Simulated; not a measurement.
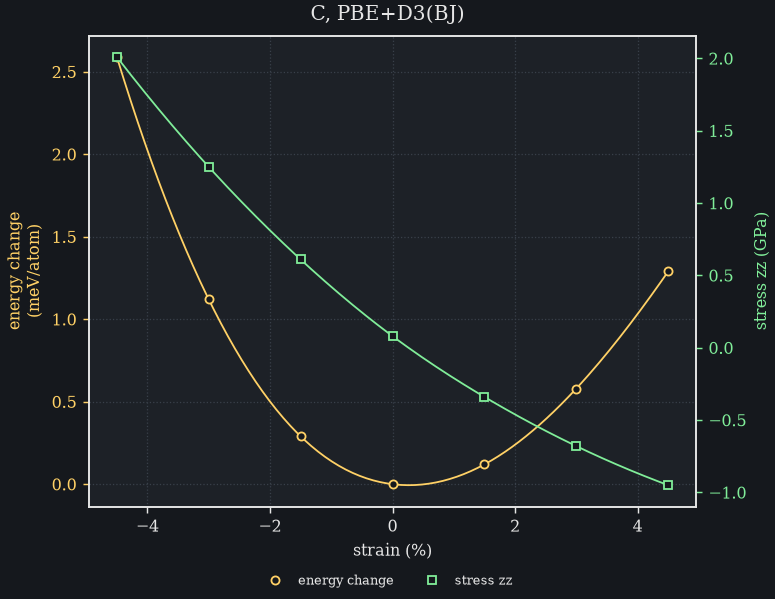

The plot gives the computed energy change and stress zz against strain for C, space group P6/mmm (No. 191).

Cell as given: a = 2.465 Å, b = 2.465 Å, c = 3.567 Å, α = 90.00°, β = 90.00°, γ = 120.00°; 2 atoms.

How it was computed, with an electronic-structure code: energy, stress and cell of a relaxed crystal along a series of strains, atoms and what the cell freedom names relaxed within the symmetry; stress is positive in compression; plane waves with PAW datasets, Γ-centred k mesh; energies extrapolated to zero smearing. Level: PBE with D3(BJ), no spin polarisation.

wave cutoff 420 eV; k mesh 24×24×14; occupations Gaussian; smearing width 0.1 eV; strain kind stretch along c with a and b held; cell freedom cell held, only c stretched.

Where does the curve of the energy change have its lowest point?

Answer. The lowest computed point is at strain 0.0 % (0.00 meV/atom).

Read off the course of the stress zz.

Answer. It falls from 2.01 GPa at strain −4.5 % to −0.95 GPa at 4.5 %, and changes sign near 0.3 %.

Is there a gap?

Answer. No, the levels on the k mesh show a metal at every point.

Cost: 7 timed runs behind this (PBE+D3(BJ) single point; inputs of 2 atoms) took 2.8 to 4.3 s of wall time each (median 3 s), on one thread of AMD EPYC 7R43 (Zen 3) or Intel Xeon 6975P-C (Granite Rapids). The hosts were shared, and the program was a development build.
